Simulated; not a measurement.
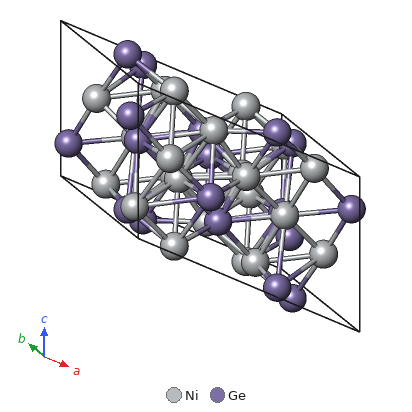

A ball-and-stick rendering, viewed from a general direction. Lines trace the edges of the conventional unit cell.

The cell is given by a = 10.717 Å, b = 6.674 Å, c = 6.307 Å, α = 90.00°, β = 120.90°, γ = 90.00°.

The composition is Ni$_{5}$Ge$_{3}$.

What kind of lattice is this?

Answer. Base-centred monoclinic.

What extended units do the bonds make?

Answer. The bonds build a three-dimensional framework.

The cell started as a structure listed in the Materials Project. Earlier steps of the study may have refined or changed the cell and positions. It went into a calculation with the program.

At this level of theory the cell isn't at rest (compressed, at 7 GPa), so its distances can differ from those at equilibrium, the more so the softer the solid.

Cost: the PBE single point behind this (16 atoms in its input) took 39 s on 8 threads of Arm Neoverse V1, with a peak memory of 2.2 GiB. The host was shared, and the program was a development build.
